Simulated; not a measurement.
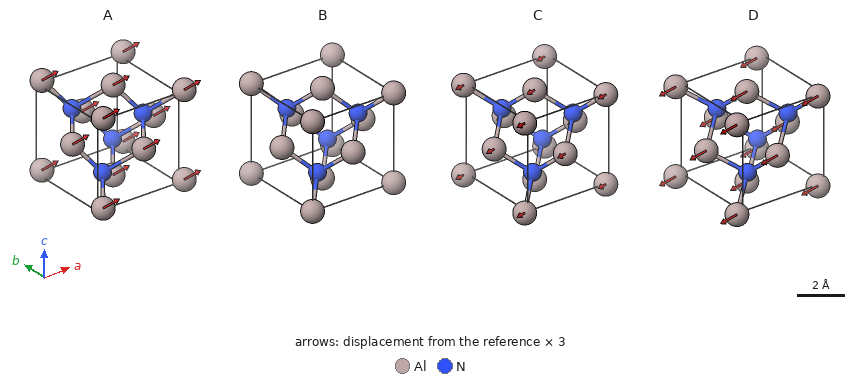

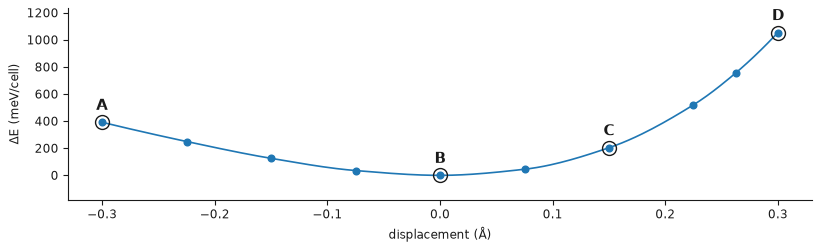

A scan of crystalline AlN (F-43m): the whole Al sublattice is shifted rigidly, towards the nearest copy of atom 2 (N) at 1.891 Å, all else fixed. The lettered frames are marked on the plot. Style: ball-and-stick. Shown: the conventional cell (4 times the calculation's cell), from a free direction. Red arrows: displacements from the reference. Lengths and directions refer to the drawn axes.

The calculation used an electronic-structure code, DFT LDA, scalar-relativistic, plane waves, PAW. Set-up: plane-wave cutoff 420 eV; k-point mesh 10 × 10 × 10; occupations gaussian; smearing width 0.05 eV; no spin polarisation. Energies (free energies at the smearing named) are counted from the cell as listed in its source, which wasn't relaxed.

Q: What does the scan show?

A: Of the computed points the lowest is at the displacement 0.00 Å, 0 meV/cell. A fit over the points gives a curvature at zero of about 15 eV/Å² per cell. The well is lopsided: at ±0.3000 Å the energy is 2.7 times higher on the positive side. At the highest point the shortest interatomic distance is 1.59 Å, against 1.89 Å in the reference. The distortion takes the space group from F-43m to R3m.

Run times: 10 of the runs behind this (LDA single point; inputs of 2 atoms) needed 1.3 to 2.7 s of wall time each (median 1.9 s), on one thread of Arm Neoverse V2. Launch command: `dft run input.yaml --threads 1 --pin off --max-ram 2560MiB --backend cpu --events-out ev --progress --plain --runs-dir out`. The hosts were shared, and the program was a development build.
